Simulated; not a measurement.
Cell and atoms:

```
CELL_PARAMETERS angstrom
4.21145 0.03622 -0.00525
0.03622 4.05709 -0.02078
-0.00525 -0.02078 3.94913
ATOMIC_POSITIONS crystal
Mg 0.50628 0.50446 0.99661
Mg 0.49346 0.99959 0.51006
Mg 0.99351 0.48788 0.49329
O 0.01075 0.50264 0.01680
O 0.49971 0.51392 0.50937
Mg 0.00676 0.00808 0.00003
O 0.50836 0.00830 0.00373
O 0.98675 0.00175 0.51563
```

Summarise the structure in words.

The solid is MgO. There is no symmetry operation other than the lattice translations (P1). It is a distorted form of a face-centred cubic structure, space group Fm-3m (No. 225) within 0.45 Å: rock salt (NaCl type). The cell comprises 4 formula units: 4 Mg, 4 O. Each Mg has six O in a distorted octahedral arrangement at 1.88 to 2.14 Å. The neighbours of O are six Mg in a distorted octahedral arrangement at 1.88 to 2.14 Å. The bonds build a three-dimensional framework.

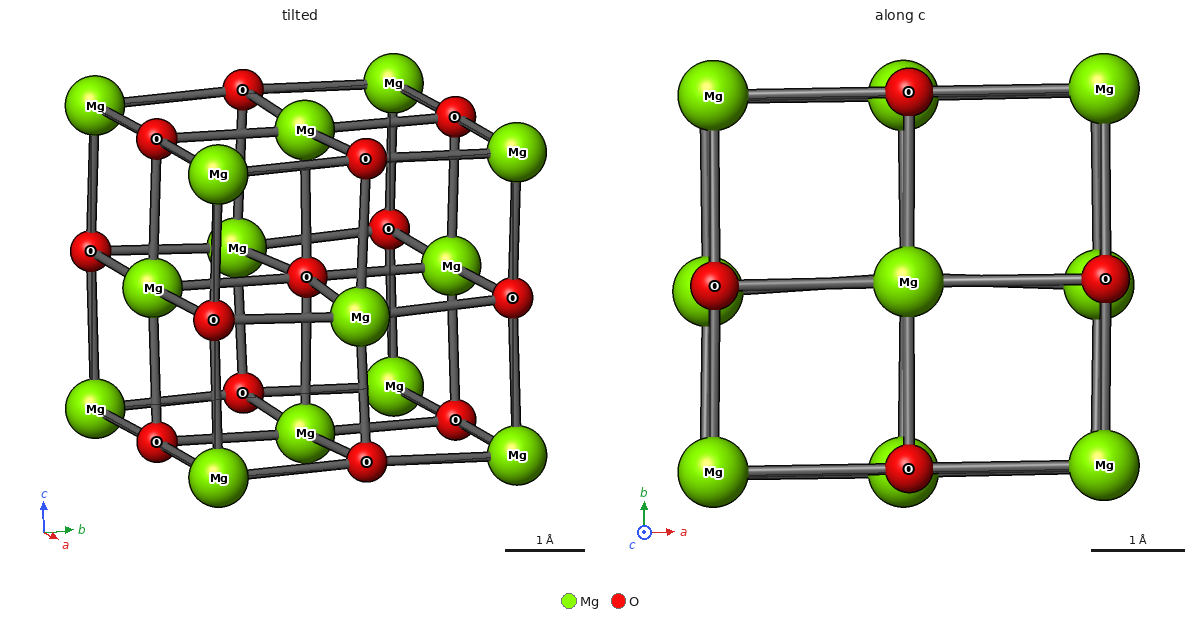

The image is a ball-and-stick drawing of a crystal, viewed slightly off an axis and along the c axis. One unit cell is framed, with atoms on its boundary repeated. Colours: magnesium green, oxygen red.

The structure was taken from a measured structure from the Crystallography Open Database. The cell was then strained or its atoms displaced on purpose. It was the input of a calculation with the program.

At this level of theory the run's own cell isn't at rest (compressed, at 23 GPa and force components up to 1.3 eV/Å), so its distances can differ from those at equilibrium, the more so the softer the solid.

The PBEsol single point behind this (8 atoms in its input) took 23 s (wall time) on 2 threads of Intel Xeon at 2.5 GHz (Skylake/Cascade Lake), with a peak memory of 0.48 GiB. The command was `dft run input.yaml --threads 2 --pin off --max-ram 5120MiB --backend cpu --events-out ev --progress --plain --runs-dir out`. The host was shared, so the time is rough. The program was a development build.
